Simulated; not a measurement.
Read the following structure.

```yaml
crystal:
  lattice:
    - [5.30448, 0.00000, 0.00000]
    - [0.00000, 3.34946, 0.00000]
    - [0.00000, 0.00000, 5.79031]
  atoms:
    - { symbol: Ni, position: [0.99772, 0.75000, 0.17507] }
    - { symbol: Ni, position: [0.00228, 0.25000, 0.82493] }
    - { symbol: Ni, position: [0.50228, 0.25000, 0.67507] }
    - { symbol: Ni, position: [0.49772, 0.75000, 0.32493] }
    - { symbol: Ge, position: [0.79711, 0.75000, 0.56985] }
    - { symbol: Ge, position: [0.20289, 0.25000, 0.43015] }
    - { symbol: Ge, position: [0.70289, 0.25000, 0.06985] }
    - { symbol: Ge, position: [0.29711, 0.75000, 0.93015] }
```

**Describe what this structure looks like.**

Chemical formula NiGe. The lattice is primitive orthorhombic and the space group Pnma (No. 62). One cell contains 4 Ni, 4 Ge, 8 atoms in all. The Ni atoms are each bonded to six Ge at 2.13 to 2.52 Å. Each Ge has six Ni at 2.13 to 2.52 Å. Some metal-metal contacts may not be counted. The bonds build a three-dimensional framework.

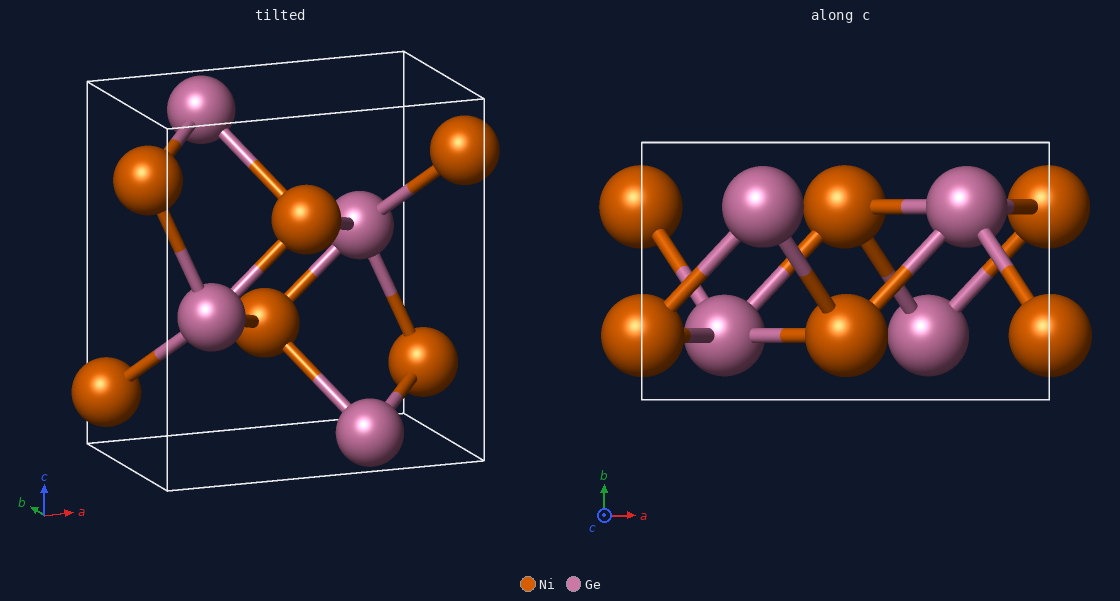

Structure drawing (ball-and-stick), viewed slightly off an axis and along the c axis. The edges of the conventional unit cell are marked. Colours: nickel orange, germanium pink.

The structure was taken from a structure as deposited in the Crystallography Open Database. The cell was then strained or its atoms displaced on purpose. A calculation with the program used it as input.

At this level of theory the cell isn't at rest (compressed, at 15 GPa and force components up to 2.1 eV/Å), so its distances can differ from those at equilibrium, the more so the softer the solid.

The PBE single point behind this (8 atoms in its input) took 67 s of wall time on one thread of Arm Neoverse V1, with a peak memory of 0.83 GiB. Command: `dft run input.yaml --threads 1 --pin off --max-ram 2560MiB --backend cpu --events-out ev --progress --plain --runs-dir out`. The host was shared, so the time is rough. The program was a development build.
